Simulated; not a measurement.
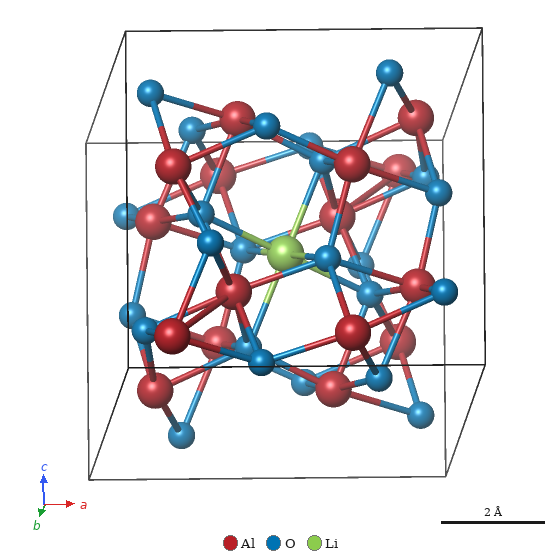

Figure: ball-and-stick view from a general direction. The supercell is drawn as a box. The host is Al₂O₃, in a cell of 40 sites, and the cell carries a charge of +1.

### Name the defect and give its surroundings.

An interstitial lithium atom. It is bonded to six O in an octahedral arrangement at about 2.0 Å.

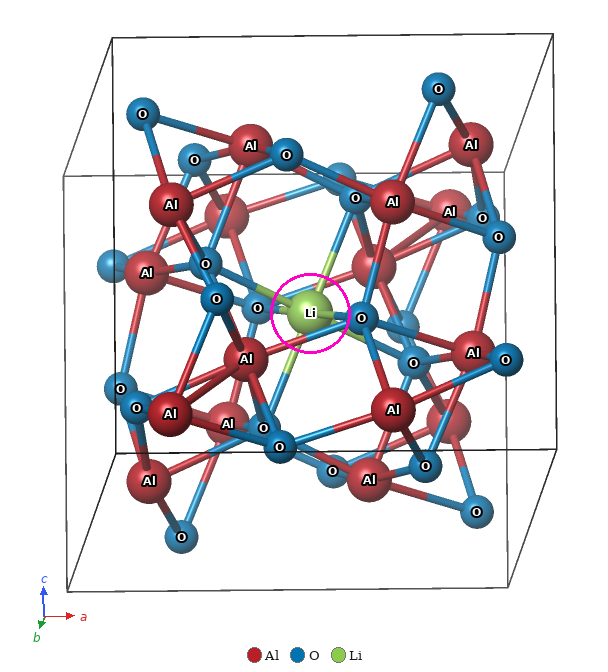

The same cell with a ring at the defect's site.

The atoms were relaxed in the host's cell with DFT PBE, scalar-relativistic, plane waves, PAW.

The PBE relaxation behind this (41 atoms in its input) needed 20 s (wall time) on 8 threads of Arm Neoverse V2, with a peak memory of 1.2 GiB. The machine was shared, and the program was a development build.
